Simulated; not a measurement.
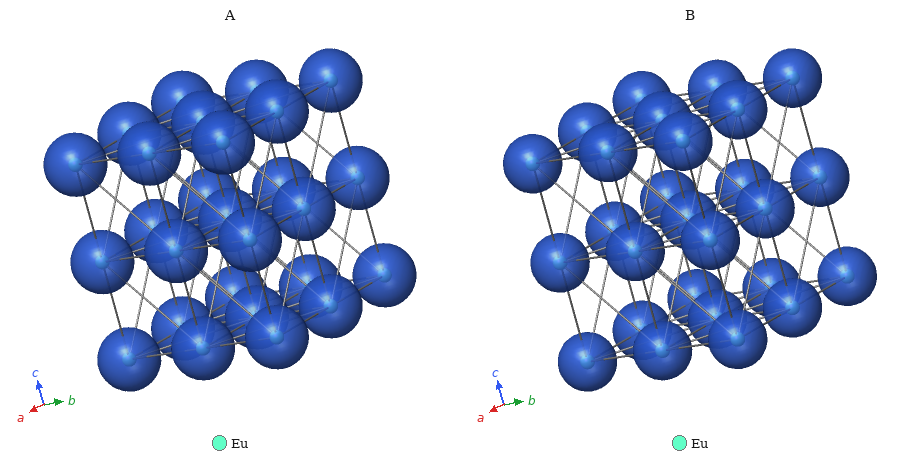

Figure 1: Eu. Spin density of two self-consistent states of the same cell, at +0.3 (blue) and −0.3 e/Å³ (red).

Space group Fm-3m; a cell that goes back to a database of computed crystals (as listed there, or changed since), not necessarily the ambient phase; computed pressure about −3 GPa in this cell; no Hubbard U on the f states and no spin–orbit coupling; spin-polarised.

The calculation used DFT, PBE, PAW with the program's default frozen-core files, scalar-relativistic.

**Which magnetic state is the more stable, and how do they differ?**

State A: parallel main moments, as they must be, since the calculation's own cell holds one magnetic site; Eu: +8.9 μB in one cell of 1 atoms. State B: parallel main moments, as they must be, since the calculation's own cell holds one magnetic site; Eu: +7.1 μB in one cell of 1 atoms. State B lies lower by 9969 meV per atom.

Cost: of two timed runs behind this, the shorter took 6.2 s of wall time and the longer 7.6 s, on one thread of Arm Neoverse V1. The hosts were shared, and the program was a development build.
